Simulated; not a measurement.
# Calculations on Al3Cu

**1. Relaxation**

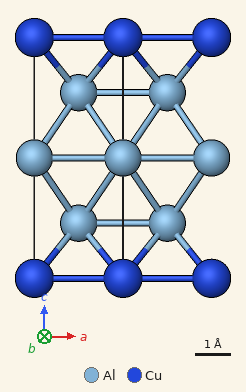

Crystalline Al3Cu (set up in P4/mmm), before the relaxation. A ball-and-stick model of the cell of the calculation, repeated 2 × 1 × 1 with one cell outlined, seen along the b axis.

Case: relaxed at 60 GPa.

Theory: DFT r2SCAN, scalar-relativistic, plane waves, PAW.

The input:
```yaml
crystal:
  lattice:
    - [2.5427367311, 0.0, 0.0]
    - [0.0, 2.5427367311, 0.0]
    - [0.0, 0.0, 6.9099270319]
  atoms:
    - { symbol: Al, position: [0.0, 0.0, 0.5] }
    - { symbol: Al, position: [0.5, 0.5, 0.2290321819] }
    - { symbol: Al, position: [0.5, 0.5, 0.7709678181] }
    - { symbol: Cu, position: [0.0, 0.0, 0.0] }
basis:
  ecutwfc: 500
kpoints:
  mp_grid: { grid: [16, 16, 6] }
hamiltonian:
  xc: r2scan
scf:
  occupations: { method: gaussian, width: 0.1 }
output:
  forces: true
  stress: true
  eigenvalues: true
  write_density: true
  write_potential: true
  elf: true
  volumetric_format: npy
relax:
  adjacent_minimum: "off"
  f_tol: 0.008
  max_steps: 50
  cell: { stress_tol: 0.08, p_target: 60.0 }
```

Command:
```bash
dft run input.yaml --threads 1 --pin off --max-ram 2560MiB --backend cpu --events-out ev --progress --plain --runs-dir out
```

> Predict the outcome.

The largest moves relative to the cell, 0.018 Å, are those of Al2 and Al3. Al2 goes along +c. Cu stays in place. Cell: a = b 2.543 → 2.519 Å (−0.9 %), c 6.910 → 6.834 Å (−1.1 %). Volume −3.0 %. Some distances before and after: Al1–Al2 2.596 → 2.556 Å, Al1–Al1 2.543 → 2.519 Å, Cu4–Cu4 2.543 → 2.519 Å, Al2–Cu4 2.395 → 2.383 Å. The space group stays P4/mmm (No. 123). After 2 accepted moves (3 points after the start) the energy has risen by 113 meV per atom. With the target pressure of 60 GPa, the enthalpy E + pV changes by −10.6 meV per atom. The largest force component goes from 0.2 to 0.0053 eV/Å. Pressure: 50.88 GPa at the start and 59.97 GPa at the end. The SCF was repeated once at an unchanged geometry on a basis and grid sized afresh for the cell, which shifted the energy by 0.1 meV per atom at most.

Step by step:

| step | E − E(0), meV/atom | largest force component, eV/Å | pressure, GPa | volume, Å³/atom | note |
| --- | --- | --- | --- | --- | --- |
| 0 | 0.00 | 0.1994 | 50.88 | 11.169 |  |
| 1 | 108.74 | 0.0159 | 59.58 | 10.850 |  |
| 2 | 113.44 | 0.0055 | 59.97 | 10.838 |  |
| 3 | 113.50 | 0.0053 | 59.97 | 10.838 | same geometry, new basis |

After the run, drawn alike:

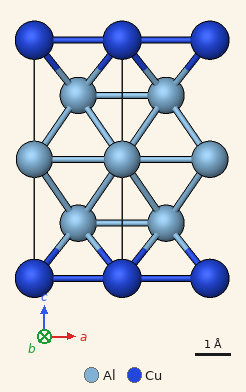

**2. Relaxation**

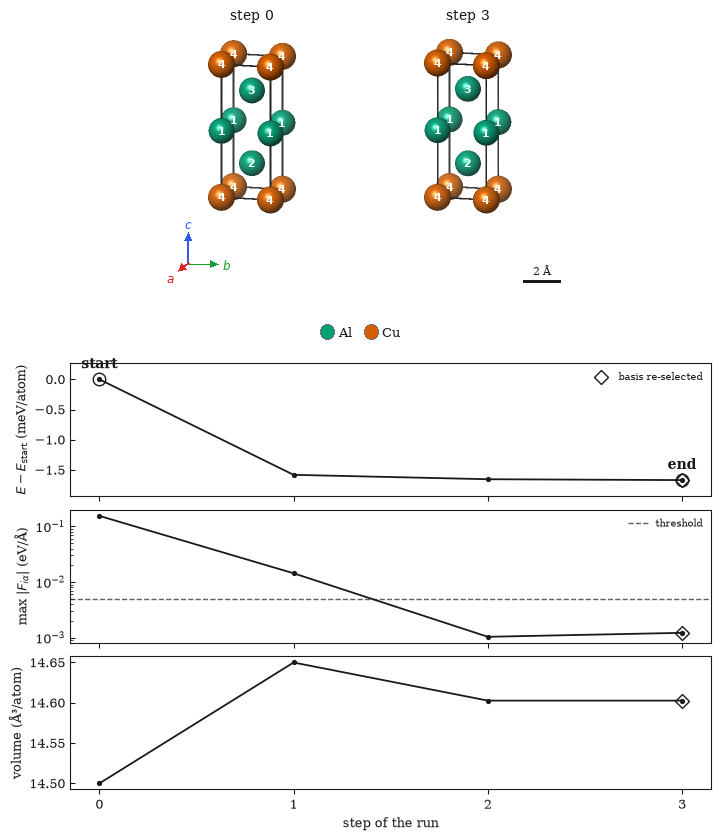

First and last geometry of a relaxation of solid Al3Cu (set up in P4/mmm), with the history of the run. A spheres-only model of the cell of the calculation, seen slightly off an axis.

All numbers below come from DFT r2SCAN, scalar-relativistic, plane waves, PAW. Settings: plane-wave cutoff 500 eV; k-point mesh 16 × 16 × 6; occupations gaussian; smearing width 0.1 eV; no spin polarisation; cell and atoms relaxed; force threshold 0.005 eV/Å; at most 80 steps.

Read the history and describe the run.

It converged. The largest moves relative to the cell, 0.026 Å, are those of Al2 and Al3. Al3 goes along +c. Cu stays in place. The drawn cell changes as follows: a = b 2.778 → 2.774 Å (−0.2 %), c 7.513 → 7.592 Å (+1.0 %); the volume changes by +0.7 %. Among the contacts that change: Al1–Al2 2.845 → 2.878 Å, Al2–Cu4 2.597 → 2.589 Å, Al1–Al1 2.778 → 2.774 Å, Cu4–Cu4 2.778 → 2.774 Å. The space group stays P4/mmm (No. 123). After 2 accepted moves (3 points after the start) the energy has fallen by 1.7 meV per atom. The largest force component goes from 0.15 to 0.0012 eV/Å. Pressure: 0.49 GPa at the start and −0.02 GPa at the end. The SCF was repeated once at an unchanged geometry on a basis and grid sized afresh for the cell, which shifted the energy by less than 0.05 meV per atom at most.

| step | E − E(0), meV/atom | largest force component, eV/Å | pressure, GPa | volume, Å³/atom | note |
| --- | --- | --- | --- | --- | --- |
| 0 | 0.00 | 0.1544 | 0.49 | 14.500 |  |
| 1 | -1.58 | 0.0144 | -0.38 | 14.650 |  |
| 2 | -1.65 | 0.0010 | -0.02 | 14.603 |  |
| 3 | -1.67 | 0.0012 | -0.02 | 14.603 | same geometry, new basis |

**3. Series**

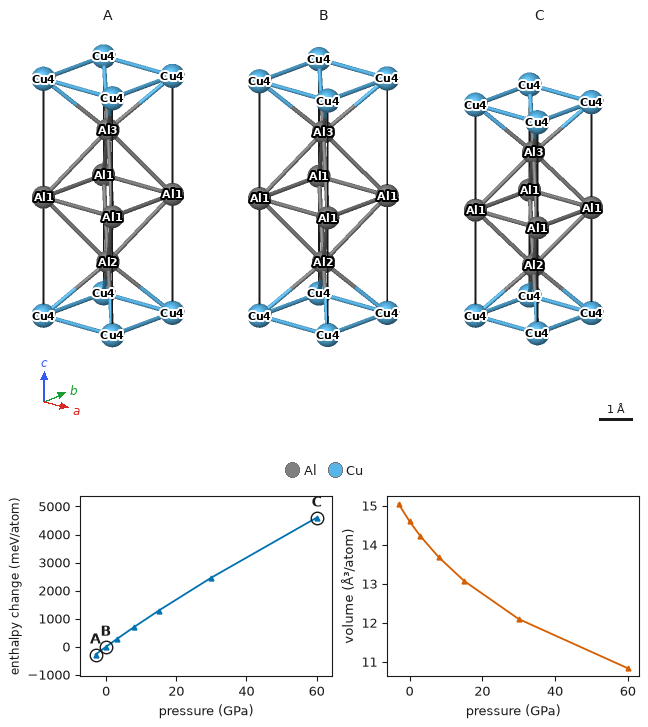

Members of a series of calculations on crystalline Al$_{3}$Cu (set up in P4/mmm), marked on the first curve. A ball-and-stick model of the cell of the calculation, seen from a free direction.

The calculation used an electronic-structure code, DFT r2SCAN, scalar-relativistic, plane waves, PAW. Set-up: plane-wave cutoff 500 eV; k-point mesh 16 × 16 × 6; occupations gaussian; smearing width 0.1 eV; no spin polarisation.

> How does the crystal respond to pressure?

The structure is relaxed at several pressures. A (pressure −3.0 GPa): enthalpy change −277 meV/atom, volume 15.05 Å³ per atom. B (pressure 0.0 GPa): enthalpy change 0.0 meV/atom, volume 14.60 Å³ per atom. C (pressure 60.0 GPa): enthalpy change 4602 meV/atom, volume 10.84 Å³ per atom. The rest compares A with C. The volume changes by −28.0 %, with a = b 2.801 → 2.519 Å (−10.1 %), c 7.674 → 6.834 Å (−10.9 %). Near-neighbour distances before and after: Al–Al 2.915 → 2.556 Å, Al–Al 2.801 → 2.519 Å, Cu–Cu 2.801 → 2.519 Å.

Run times: 7 of the runs behind this (inputs of 4 atoms) needed 41 s to 1.7 min of wall time each (median 76 s), on one thread of AMD EPYC 9R45 (Zen 5) or Arm Neoverse V2. Of these: r2SCAN cell relaxation, 41 s. The hosts were shared, so the times are rough. The program was a development build.
